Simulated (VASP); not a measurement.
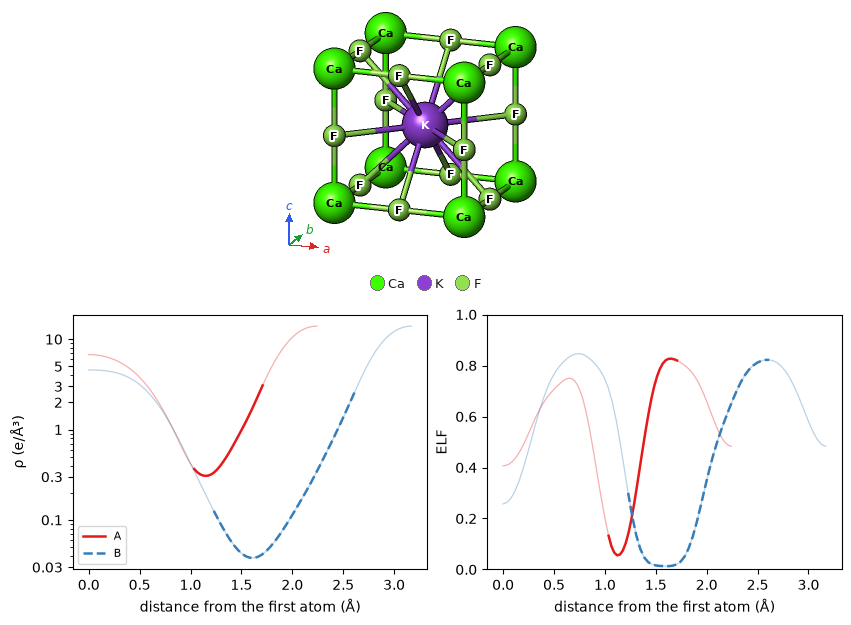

Figure 1: KCaF3. Valence charge density (pseudo) and ELF along straight lines between neighbouring atoms. Thin, pale parts lie inside the atomic spheres. The structure is drawn too.

Space group Pm-3m; a structure from a database of computed crystals, not necessarily the ambient phase.

Computed with VASP 6.6.1, Kohn-Sham DFT of a periodic cell, PBE with TS, VASP PAW PBE potentials, recommended.

Core electrons are frozen (PAW), and the valence fields are smoothed inside the atomic spheres.

Which curve belongs to which contact (Ca–F and K–F)? The first atom named is at distance zero.

Answer. Curve A: Ca–F (2.24 Å): the density is about 0.31 e/Å³ at the midpoint; the ELF peaks at about 0.85 in the valence shell of F, 0.6 Å from its nucleus, and drops to about 0.05 between the two atoms (an ionic contact with no shared pair). Curve B: K–F (3.17 Å): ρ at the midpoint is about 0.04 e/Å³; the ELF is about 0 at the midpoint; a closed-shell, largely ionic contact.

The VASP run behind this (5 atoms in its input) needed 39 s (wall time) on one MPI rank of Intel Xeon Platinum 8488C (Sapphire Rapids). The command was `mpirun -np 1 vasp_std > vasp.out`. The host was shared with other jobs.
